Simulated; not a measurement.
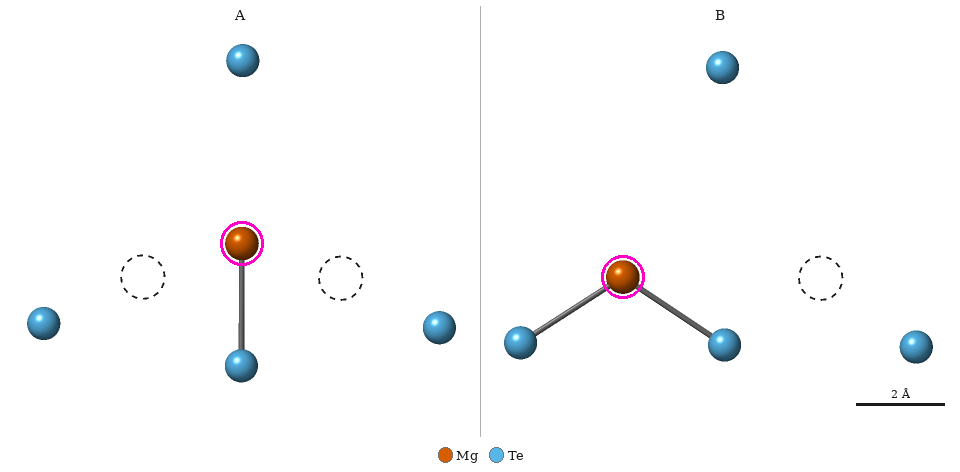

A vacancy jump of magnesium in MgTe (F-43m phase), in a neutral cell with 15 atoms, whose images lie 9.1 Å apart. One frame is the relaxed vacancy; in the other the neighbouring Mg atom (ringed) was set half-way along its jump of 4.55 Å and all atoms were relaxed in the symmetry of that start. Dashed circles mark empty sites. Style: ball-and-stick. Shown: the slice 3.8 Å thick through the jump, out to 5.1 Å from its middle, across the jump.

Level of theory: DFT PBEsol, scalar-relativistic, plane waves, PAW. Set-up: plane-wave cutoff 420 eV; k-point mesh 4 × 4 × 4; occupations gaussian; smearing width 0.05 eV; no spin polarisation; atoms relaxed in a fixed cell; force threshold 0.02 eV/Å.

### What does the half-way point cost?

Frame A is the half-way start after relaxation. It lies 0.53 eV above the relaxed vacancy. The atom stays half-way, bowed 0.77 Å off the straight line. The symmetry of the start was kept and can hold it there, so for a path with one hump at the middle this is the barrier or an upper bound to it. There it has 5 Te as nearest neighbours, the closest at 2.81 Å. Both cells are metallic on the mesh.

Cost: of two of the runs behind this (PBEsol relaxation; inputs of 15 atoms), the shorter took 57 s of wall time and the longer 5.5 min, on 4 threads of Arm Neoverse V1. Launch command: `dft run input.yaml --threads 4 --pin off --max-ram 9216MiB --backend cpu --events-out ev --progress --plain --runs-dir out`. The hosts were shared with other jobs. The program was a development build.
